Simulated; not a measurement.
# Phonon calculation, with input and output: Ge

Ge (Fd-3m, 2 atoms in the cell), computed with DFT PBEsol, scalar-relativistic, plane waves, PAW, no spin polarisation.

The structure derives from an entry of the Crystallography Open Database. It belongs to a series of runs on one base structure; here: phonons at volume × 1.02. Figures and captions count atoms from 1; the log counts them from 0 in places.

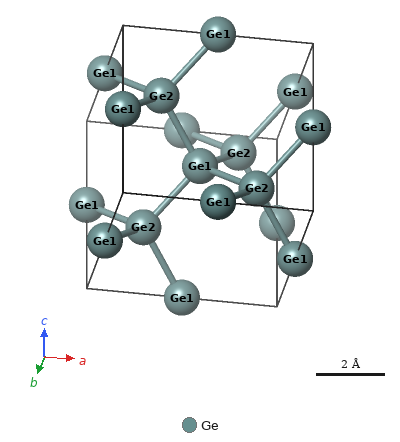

Fig. 1: The structure as given in the input (ball-and-stick view of the cell 4 times as large as that of the calculation, set on its symmetry axes, seen at an oblique angle; atoms are numbered from 1 in the order of the input).

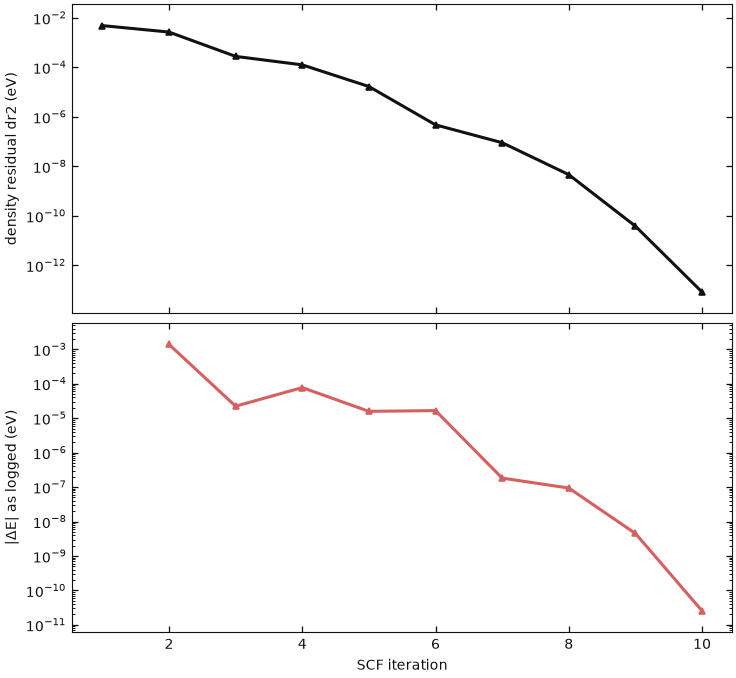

Fig. 2: Convergence of the self-consistent field: density residual dr2 and size of the energy change against the SCF iteration. The residual falls at every step.

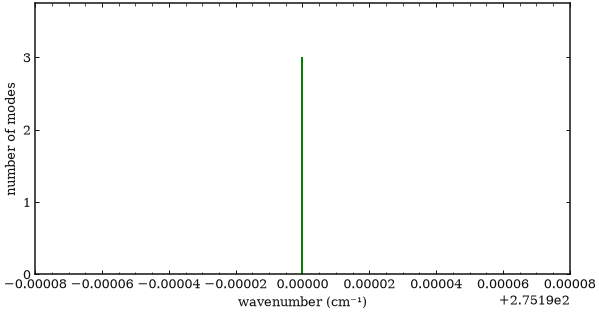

Fig. 3: Optical phonons at the zone centre (no LO–TO term); neighbouring modes closer than 3 cm⁻¹ are counted in one stick. 3 modes from 275 to 275 cm⁻¹, none imaginary.

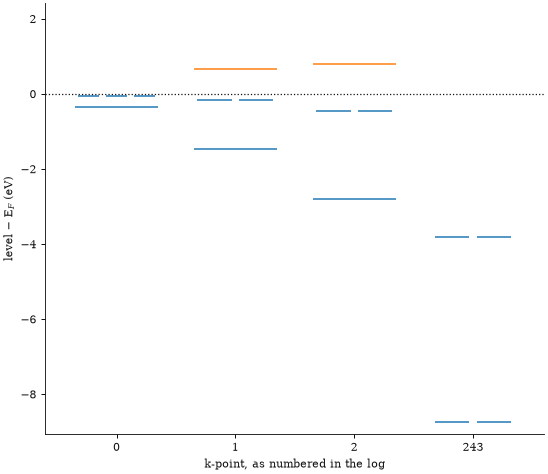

Fig. 4: Kohn–Sham levels near the Fermi level (dotted) at the few k-points that the log prints; levels within 0.02 eV of each other stand side by side. The system is metallic on the full mesh.

The input that produced these results follows, with the program's output.

Input file:
```yaml
crystal:
  lattice:
    - [0.0, 2.8575420357, 2.8575420357]
    - [2.8575420357, 0.0, 2.8575420357]
    - [2.8575420357, 2.8575420357, 0.0]
  atoms:
    - { symbol: Ge, position: [0.5, 0.5, 0.5] }
    - { symbol: Ge, position: [0.75, 0.75, 0.75] }
basis:
  ecutwfc: 420
kpoints:
  mp_grid: { grid: [14, 14, 14] }
hamiltonian:
  xc: pbesol
scf:
  occupations: { method: fermi_dirac, width: 0.15 }
output:
  eigenvalues: true
phonons:
  method: dfpt
  eigenvectors: true
```

Run as:
```bash
dft run input.yaml --threads 1 --pin off --max-ram 3072MiB --backend cpu --events-out ev --progress --plain --runs-dir out
```

Output:
```
zone centre: on kpoints.mp_grid the ground state, and the responses unless they are solved on pairs of k-points, stand on 244 of the mesh's 2744 k-points, reduced under 8 symmetry operations, with k and −k counted as one. Each operation leaves every solved displacement unchanged or reverses it
Engine: dft, x86_64-unknown-linux-gnu
Pseudopotentials: kind: paw
Pseudopotential: Ge, paw, valence charge 14, recommended cutoff 420 eV (normal), Ge.paw
Functional definition: PBEsol
  exchange = pbesol_x
  correlation = pbesol_c
Crystal: 2 atoms, lattice volume = 46.667 Å³
Basis set: ecut = 420 eV, 941 PW (Γ), exchange–correlation on 64×64×64 points (8 copies of the dense FFT grid, shifted against one another)
Bands: 18, of which v1, the nominal top of the filled ones, is band 14 counted from 1 (13 counted from 0)
Symmetry: 48 space group operations
k-points: 244 of 2744 (irreducible under 8 space group operations, time reversal used)
Non-local potential: Ge, projectors of the file, l = 0: 2, l = 1: 2, l = 2: 3, l = 3: 1
PAW form: soft (Blöchl's): semilocal exchange-correlation on the pseudo side does not see the compensation charge
PAW frozen core: Ge, regenerated for the run's functional, and the local potential with it (the file was generated under x = pbe(κ = 0.804, μ = 0.2195149727645171), c = pbe(β = 0.06672455060314922))
PAW one-centre angular grid: Ge, 590 points (default); XC on 64 Gauss nodes
Initial density: superposition of atomic densities (neutral atoms: chi_scale 0, normalization atom), corrected by the library's trained network
Initial wavefunctions: pseudopotential atomic-orbital guess
Functional: x = pbesol(κ = 0.804, μ = 0.12345679012345678), c = pbesol(β = 0.046)
SCF iter   1: F=—  HF=-8506.994501 eV  |F-HF|=—  |Δ(HF+E_count)|=         —  Δρ=2.88e-3  dr2=4.86e-3  ethr=1.77e-3  ⟨swp⟩=5.2  Hψ=20104  notcnv=0
preconditioner: auto → Kerker (q_TF=auto, 2.506 Å⁻¹)  [metal: Δε(μ)=0.042 eV  Ē_g=23.227 eV  σ=0.150 eV  W_gap=0.07  n_scr=14 (ndim 8)  ℏωp=28.8 eV  f_vac=0.084  D(μ)=0.10/eV (n_scr^D=0)]
SCF iter   2: F=—  HF=-8506.993111 eV  |F-HF|=—  |Δ(HF+E_count)|=   1.39e-3  Δρ=2.03e-3  dr2=2.67e-3  ethr=1.74e-5  ⟨swp⟩=1.0  Hψ=6364  notcnv=0
SCF iter   3: F=—  HF=-8506.993133 eV  |F-HF|=—  |Δ(HF+E_count)|=   2.23e-5  Δρ=9.52e-4  dr2=2.77e-4  ethr=9.52e-6  ⟨swp⟩=2.0  Hψ=7811  notcnv=0
SCF iter   4: F=—  HF=-8506.993056 eV  |F-HF|=—  |Δ(HF+E_count)|=   7.73e-5  Δρ=3.56e-4  dr2=1.26e-4  ethr=9.88e-7  ⟨swp⟩=2.0  Hψ=7701  notcnv=0
SCF iter   5: F=—  HF=-8506.993040 eV  |F-HF|=—  |Δ(HF+E_count)|=   1.58e-5  Δρ=1.89e-4  dr2=1.68e-5  ethr=4.49e-7  ⟨swp⟩=2.0  Hψ=7812  notcnv=0
SCF iter   6: F=—  HF=-8506.993056 eV  |F-HF|=—  |Δ(HF+E_count)|=   1.66e-5  Δρ=4.75e-5  dr2=4.74e-7  ethr=6.00e-8  ⟨swp⟩=2.0  Hψ=5472  notcnv=0
SCF iter   7: F=—  HF=-8506.993057 eV  |F-HF|=—  |Δ(HF+E_count)|=   1.82e-7  Δρ=2.24e-5  dr2=9.02e-8  ethr=1.69e-9  ⟨swp⟩=3.0  Hψ=7954  notcnv=0
SCF iter   8: F=—  HF=-8506.993057 eV  |F-HF|=—  |Δ(HF+E_count)|=   9.39e-8  Δρ=4.96e-6  dr2=4.61e-9  ethr=3.22e-10  ⟨swp⟩=2.0  Hψ=7642  notcnv=0
SCF iter   9: F=—  HF=-8506.993057 eV  |F-HF|=—  |Δ(HF+E_count)|=   4.50e-9  Δρ=4.41e-7  dr2=3.81e-11  ethr=1.65e-11  ⟨swp⟩=2.0  Hψ=7812  notcnv=0
SCF iter  10: F=-8506.993057 eV  HF=-8506.993057 eV  |F-HF|=3.64e-12  |Δ(HF+E_count)|=  2.55e-11  Δρ=1.76e-8  dr2=8.28e-14  ethr=1.00e-12  ⟨swp⟩=5.0  Hψ=18963  notcnv=0
SCF 1 converged in 10 iterations: F = -8506.993057 eV  dr2 = 8.28e-14
  greatest PAW one-centre occupation: 0.998 electrons in one spin orbital (limit 2), on the Ge atom at site 1 (counted from 0), in its partial waves of l = 2
DFPT response loops at Γ: preconditioner auto → Kerker (q_TF=auto, 2.506 Å⁻¹) (partly filled bands, converged f_vac=0.067); β = 1.00, the filter's whole step (`scf.mixing.beta` (0.50) is not read by the response loops under this deck's `scf.mixing.preconditioner`; to damp them name `kerker` or `kerker_dos`, under which they read `scf.mixing.beta`, and type it under 1.00, their step now; both keys bind the ground state too); Broyden in place of MSR1
SCF converged after 10 iterations
Free energy (F): -8506.993057 eV
Harris-Foulkes:  -8506.993057 eV  (|F-HF|=3.64e-12)
Internal energy: -8506.984669 eV  (E = F + TS)
E sigma→0 (E₀):  -8506.988863 eV
Entropy (-TS):   -0.008387 eV (-4.194 meV/atom)
Fermi energy:    8.094514 eV
--- Per-component energies (eV) ---
  E_band       = -312.137590
  E_kinetic    = 222.402043
  E_local      = -4987.337182  (includes V_loc(G=0)·N_el)
  E_nonlocal   = 839.863304
  E_hartree    = 2183.986297
  E_xc         = -149.609892
  E_vxc        = -129.026185  (∫ρ·V_xc dr)
  E_paw        = -3957.915506  (= ΣΔE_a)
  E_vpaw       = -626.012686  (= ΣTr[D̂ρ^β])
  E_aug_tail   = 0.000516  (compensation charges beyond the density's cutoff)
  E_ewald      = -2660.210121
  E_core_change = 1.835872  (= ΣΔE_core)
  E_smearing   = -0.008387  (= −TS)
  E_closure    = 0.000000  (closes the sum)
  Σ components = -8506.993057   (vs F -8506.993057, Δ=0.00e0)
--- Band table (eV; the first three rows and the last of 244) ---
  k-point 0: bands = ["-16.7256", "-16.7256", "-16.7256", "-16.6916", "-16.6916", "-16.4958", "-16.4958", "-16.4958", "-16.4852", "-16.4852", "-4.5230", "7.7563", "8.0445", "8.0445", "8.0445", "10.5585", "10.5585", "10.5585"]
  k-point 1: bands = ["-16.7286", "-16.7286", "-16.7248", "-16.6875", "-16.6875", "-16.5012", "-16.5012", "-16.4967", "-16.4804", "-16.4804", "-4.4622", "6.6323", "7.9231", "7.9231", "8.7604", "10.7209", "10.7209", "10.8051"]
  k-point 2: bands = ["-16.7345", "-16.7345", "-16.7225", "-16.6788", "-16.6788", "-16.5097", "-16.5097", "-16.4993", "-16.4735", "-16.4735", "-4.2816", "5.2869", "7.6446", "7.6446", "8.8910", "11.0940", "11.0940", "11.6560"]
  k-point 243: bands = ["-16.7692", "-16.7692", "-16.6403", "-16.6403", "-16.5919", "-16.5919", "-16.5618", "-16.5618", "-16.4353", "-16.4353", "-0.6580", "-0.6580", "4.2825", "4.2825", "11.6063", "11.6063", "13.2977", "13.2977"]
--- Phonons (Γ-DFPT): 1 representative perturbation + reference, on 244 of 2744 k-points (Σ response iterations 3) ---
  k mesh reduced under 8 symmetry operations, with k and −k counted as one. Each operation leaves every solved displacement unchanged or reverses it
  ASR residual: 1.941e-5 → 0.000e0 eV/Å²; symmetrization residual: 2.203e-12 eV/Å²
  ASR residual per site (eV/Å²): 1.94e-5 1.94e-5
  Γ frequencies (cm⁻¹): 0.00 0.00 0.00 275.19 275.19 275.19
  non-analytic LO–TO correction: not included (Born effective charges unavailable; polar crystals: no LO–TO splitting at Γ)
```

Results in brief:

| quantity | value |
| --- | --- |
| outcome | converged |
| space group (tolerance 0.01 Å) | Fd-3m (227) |
| electrons treated | 28 |
| free energy | −8506.9931 eV |
| Fermi energy | 8.095 eV |
| gap on the k-point mesh | none (metallic) |
| hardware | 1 thread of Intel Xeon (Granite Rapids), 32 GiB of memory available, shared host |
| wall time | 21 s |
| peak memory | 0.94 GiB |

Remarks:

Results are sensitive to the k-point mesh.
